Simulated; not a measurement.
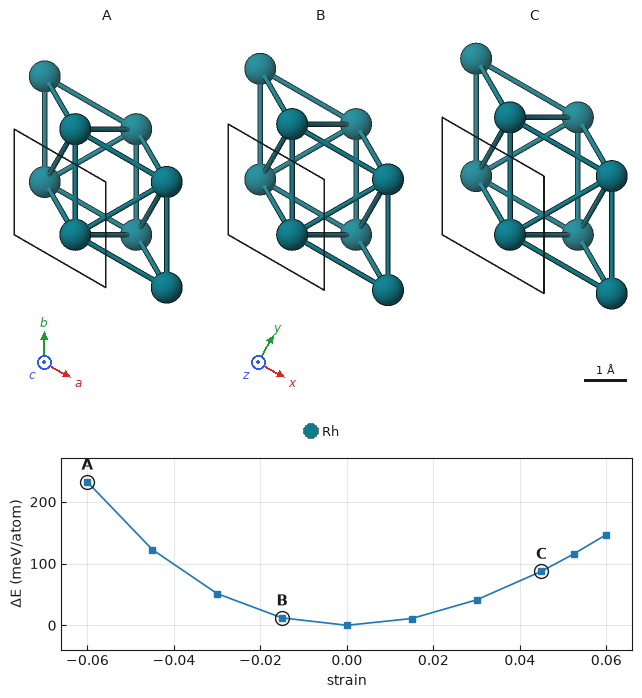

Crystalline Rh (P6_3/mmc): the cell is strained equally along x and y, with the atoms kept at their fractional coordinates. x, y and z are the Cartesian axes of the input. The lettered frames are marked on the plot. A ball-and-stick model of the cell of the calculation, repeated 2 × 2 × 1 with one cell outlined, seen along the c axis.

All numbers below come from DFT PBE, scalar-relativistic, plane waves, PAW. Set-up: plane-wave cutoff 420 eV; k-point mesh 24 × 24 × 14; occupations gaussian; smearing width 0.15 eV; no spin polarisation. Energies (free energies at the smearing named) are counted from the relaxed crystal.

> Read off the main features of the energy profile.

The lowest computed point lies at the strain 0.00 (0.0 meV/atom). The end points stand at 232.0 meV/atom (−0.06) and 147.0 meV/atom (0.06). The curvature at zero strain, (1/V) d²E/dε², is about 1200 GPa; it is C₁₁ + C₂₂ + 2C₁₂ with clamped ions. The distortion keeps the space group P6_3/mmc. At the strain −0.06 the cell of the drawing goes a 2.725 → 2.561 Å, b 2.725 → 2.561 Å.

Run times: 10 of the runs behind this (PBE single point; inputs of 2 atoms) took 6.6 to 12 s of wall time each (median 9 s), on one thread of Intel Xeon Gold 6455B (Sapphire Rapids). The hosts were shared, so the times are rough. The program was a development build.
